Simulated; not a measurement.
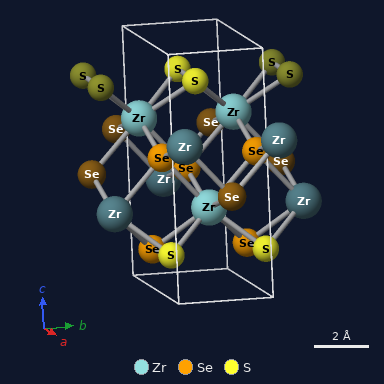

We look at a ball-and-stick model of the crystal slightly off an axis. The conventional unit cell is outlined; an atom on or near a face, edge or corner is repeated at each equivalent position. Atoms outside the box are added where they are bonded to one inside, in fainter colours.

Zr2Se3S3, space group Pm (No. 6), a = 5.349 Å, b = 3.710 Å, c = 9.329 Å, α = 90.00°, β = 97.79°, γ = 90.00°. It goes back to a structure listed in the Materials Project. Earlier steps of the study, as a rule a relaxation of our own, may have changed the cell and positions, so they can lie some per cent off the listed ones. It was the input of a calculation with the program.

This one geometry was computed with an electronic-structure code (DFT, plane waves, PAW) at five levels of theory: HSE06, PBE0, r2SCAN, PBE with spin-orbit coupling and PBE.

Which level gives the highest pressure at this volume, and what does that say about its equilibrium volume?

Answer. Highest: PBE with spin-orbit coupling (1.7 GPa) and PBE (1.7 GPa), which points to the largest equilibrium volume. Lowest, with the smallest volume: HSE06 (-0.1 GPa) and PBE0 (-0.1 GPa). Levels within 0.5 GPa of each other can't be told apart.

How does the band gap change with the level of theory?

Answer. PBE with spin-orbit coupling: a gap of 0.50 eV, indirect; PBE: a gap of 0.55 eV, indirect; r2SCAN: a gap of 0.90 eV, indirect; HSE06: a gap of 1.29 eV, indirect; PBE0: a gap of 1.99 eV, indirect.

Collect the results in a table.

Answer.
| level | cutoff (eV) | k-mesh of the run's cell | gap (eV) | pressure (GPa) |
| --- | --- | --- | --- | --- |
| HSE06 | 420 | 4×4×2 | 1.29 | -0.1 |
| PBE0 | 420 | 4×4×2 | 1.99 | -0.1 |
| r2SCAN | 500 | 6×8×4 | 0.90 | 0.9 |
| PBE with spin-orbit coupling | 420 | 6×8×4 | 0.50 | 1.7 |
| PBE | 420 | 6×8×4 | 0.55 | 1.7 |

Gaps are taken on the k-mesh, the band path or extra points of each run.

Run times: 5 timed runs behind this (inputs of 8 atoms) took 23 s to 3.3 min of wall time each (median 2.3 min), on 4 threads of Intel Xeon Platinum 8488C (Sapphire Rapids). Among them: PBE band structure, 23 s; r2SCAN single point, 25 s; HSE06 single point, 2.5 min; PBE0 single point, 3.3 min. Launch command: `dft run input.yaml --threads 4 --pin off --max-ram 5529MiB --backend cpu --events-out ev --progress --plain --runs-dir out`. Each time covers all that its run computed. The hosts were shared, and the program was a development build.
